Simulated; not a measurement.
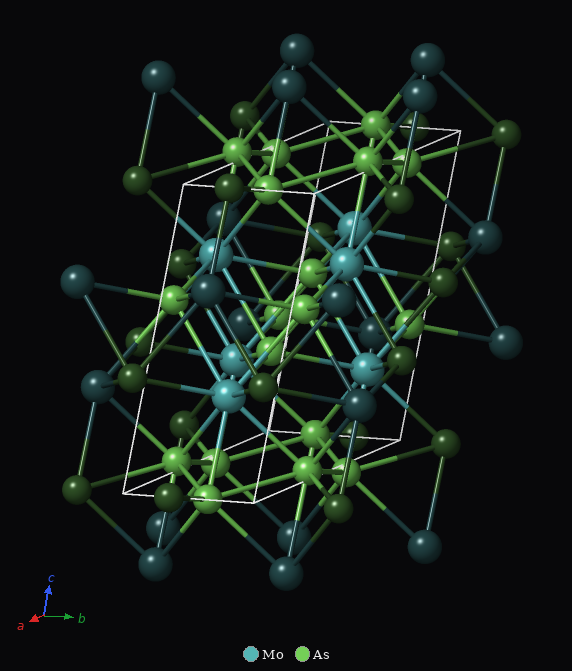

An orthographic ball-and-stick view of the structure, slightly off an axis. The conventional unit cell is outlined; an atom on or near a face, edge or corner is repeated at each equivalent position. Every bond is drawn to its end, so some atoms lie outside the box, in fainter colours.

MoAs2, space group C2/m (No. 12), a = 9.146 Å, b = 3.327 Å, c = 7.765 Å, α = 90.00°, β = 119.18°, γ = 90.00°. The starting point was a structure listed in the Materials Project. Earlier steps of the study may have refined or changed the cell and positions. It went into a calculation with the program.

This one geometry was computed with an electronic-structure code (DFT, plane waves, PAW) at four levels of theory: PBE, r2SCAN, PBEsol and PBE with spin-orbit coupling.

Which level gives the highest pressure at this volume, and what does that say about its equilibrium volume?

Highest: PBE (0.0 GPa) and PBE with spin-orbit coupling (0.0 GPa), which points to the largest equilibrium volume. Lowest, with the smallest volume: PBEsol (-5.5 GPa). Levels within 0.5 GPa of each other can't be told apart.

How does the band gap change with the level of theory?

All levels give a metal.

Collect the results in a table.

| level | cutoff (eV) | k-mesh of the run's cell | gap (eV) | pressure (GPa) |
| --- | --- | --- | --- | --- |
| PBE | 420 | 12×12×6 | metal | 0.0 |
| r2SCAN | 500 | 12×12×6 | metal | -2.3 |
| PBEsol | 420 | 12×12×6 | metal | -5.5 |
| PBE with spin-orbit coupling | 420 | 12×12×6 | metal | 0.0 |

Gaps are taken on the k-mesh, the band path or extra points of each run.

Wall times with 6 atoms in the input: PBE single point, 2.7 min; PBEsol single point, 2.7 min; r2SCAN single point, 4.6 min; PBE single point with spin-orbit coupling, 9.7 min. They ran on 2 threads of Arm Neoverse V2. Launch command: `dft run input.yaml --threads 2 --pin off --max-ram 5120MiB --backend cpu --events-out ev --progress --plain --runs-dir out`. This isn't a like-for-like benchmark. The hosts were shared, so the times are rough. The program was a development build.
